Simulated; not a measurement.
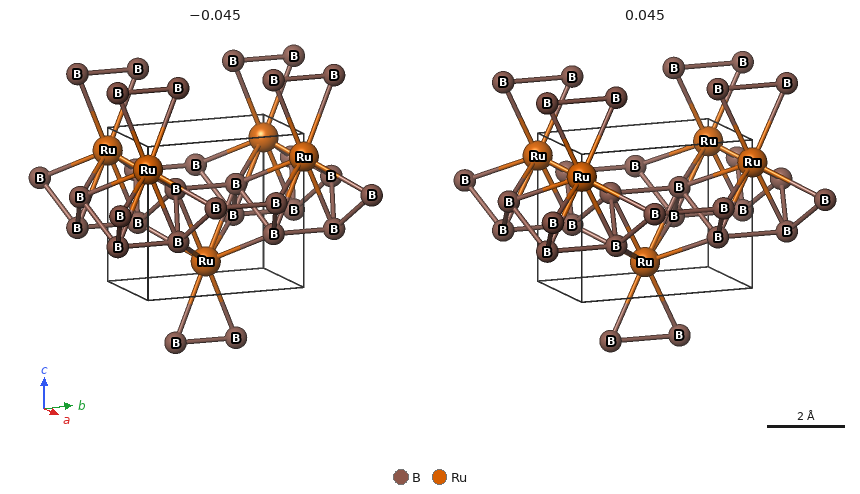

A crystal of B2Ru (set up in Pmmn), under biaxial strain in the a–b plane (c and atoms relaxed), with energies (extrapolated to zero smearing) counted from the relaxed crystal, which is the row at zero. The picture shows the first and the last member. A ball-and-stick model of the cell of the calculation, seen slightly off an axis.

Computed with an electronic-structure code: DFT PBEsol, scalar-relativistic, plane waves, PAW. Settings: plane-wave cutoff 420 eV; k-point mesh 12 × 8 × 10; occupations gaussian; smearing width 0.1 eV; no spin polarisation; force threshold 0.008 eV/Å.

```json
{"strain": "−0.045", "energy (meV/atom)": "81.86", "a (Å)": "2.724", "b (Å)": "4.415", "c (Å)": "4.099"}
{"strain": "−0.03", "energy (meV/atom)": "?", "a (Å)": "?", "b (Å)": "?", "c (Å)": "?"}
{"strain": "−0.015", "energy (meV/atom)": "8.40", "a (Å)": "2.809", "b (Å)": "4.554", "c (Å)": "4.048"}
{"strain": "0.0", "energy (meV/atom)": "0.00", "a (Å)": "2.852", "b (Å)": "4.623", "c (Å)": "4.023"}
{"strain": "0.015", "energy (meV/atom)": "7.65", "a (Å)": "2.895", "b (Å)": "4.692", "c (Å)": "3.999"}
{"strain": "0.03", "energy (meV/atom)": "29.45", "a (Å)": "2.938", "b (Å)": "4.762", "c (Å)": "3.975"}
{"strain": "0.045", "energy (meV/atom)": "63.58", "a (Å)": "2.981", "b (Å)": "4.831", "c (Å)": "3.949"}
```

**Estimate the missing row from the others, and compare with the calculation.**

A parabola through three neighbouring rows (−0.045, −0.015, 0.0) gives, with Lagrange weights, (0.3333)(81.86) + (1.0000)(8.40) + (−0.3333)(0.00) = 35.68 meV/atom. The calculation gives 34.94 meV/atom (a = 2.767 Å, b = 4.484 Å, c = 4.073 Å). The estimate is 0.74 meV/atom too high. From the first member to the last: Ru–Ru 2.724 → 2.981 Å, B–B 1.713 → 1.952 Å, Ru–Ru 2.868 → 3.082 Å.

The whole series:

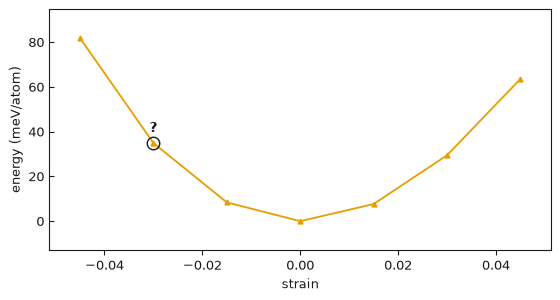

Whether another phase lies lower wasn't checked.

Wall-clock times with 6 atoms in the input, where recorded: PBEsol single point, 8.7 s; PBEsol cell relaxation (6 runs), 54 to 92 s each. They ran on one thread of Intel Xeon Platinum 8488C (Sapphire Rapids). Launch command: `dft run input.yaml --threads 1 --pin off --max-ram 2560MiB --backend cpu --events-out ev --progress --plain --runs-dir out`. Each time covers all that its run computed. The hosts were shared, and the program was a development build.
